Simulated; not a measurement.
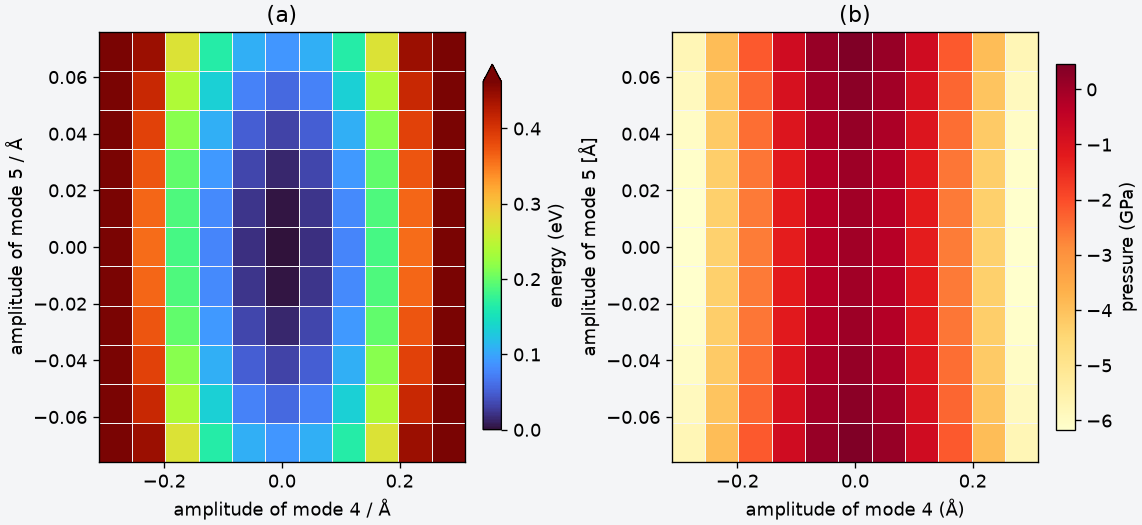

SiO₂ (P4_2/mnm, No. 136; 6 atoms in the cell). The energy is mapped over two normal modes frozen in (zone-centre modes of the 6-atom cell of this scan). Coordinates scanned: (1) amplitude of mode 4 (219 cm⁻¹), largest displacement; (2) amplitude of mode 5 (384 cm⁻¹), largest displacement. Nothing is relaxed (the cell and all other modes fixed). The grid has 11 × 11 points; 36 points were computed and 85 follow by symmetry. Points are written as (first, second). Energies: eV per cell, counted from the lowest grid point. Computed with an electronic-structure code, DFT LDA, scalar-relativistic, plane waves, PAW. Settings: cutoff 520 eV, k-mesh 6×6×8 in the order of the run's cell vectors, gaussian smearing 0.05 eV, no spin polarisation.

Panel (a) is the energy; panel (b) is the computed pressure, in GPa.

Drawn: one coloured cell a grid point, one colour for all values above the top of the scale.

> How does the pressure vary over the map, and what is it at the lowest grid point?

It runs from −6.2 GPa at (−0.283 Å, 0.000 Å) to 0.5 GPa at (0.000 Å, −0.069 Å). At the lowest grid point, (0.000 Å, 0.000 Å), it is 0.0 GPa.

PAW datasets: the set soft_1.

Timing: the run behind this (6 atoms in its input) took 5.2 min (wall time) on 2 threads of Arm Neoverse N1. Command: `dft run input.yaml --threads 2 --pin off --max-ram 4096MiB --backend cpu --events-out ev --progress --plain --runs-dir out`. The host was shared with other jobs. The program was a development build.
